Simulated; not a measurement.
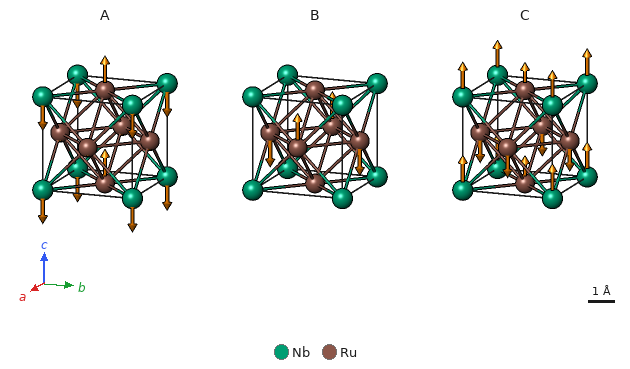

Modes of solid NbRu₃ at 0.98 times its rest volume, space group Pm-3m (No. 221), at the zone centre (one member of each degenerate set). The orange arrows are the displacements of the atoms (eigenvector over the root of the mass), of arbitrary overall length and sign. A ball-and-stick model of the cell of the calculation, seen slightly off an axis.

All numbers below come from DFT PBEsol, scalar-relativistic, plane waves, PAW.

The frequencies depend somewhat on the k-mesh and the smearing.

Which are infrared-active and which Raman-active?

A is T₁u, infrared-active by symmetry (154 cm⁻¹). B is T₂u, silent by symmetry (neither infrared- nor Raman-active) (172 cm⁻¹). C is T₁u, infrared-active by symmetry (224 cm⁻¹). The crystal has a centre of inversion, so no mode is both. In a metal the free carriers screen the infrared response.

Cost: a run of the PBEsol phonon calculation behind this took 5.6 min of wall time on one thread of Arm Neoverse V1, with a peak memory of 2.1 GiB. The host was shared with other jobs. The program was a development build.
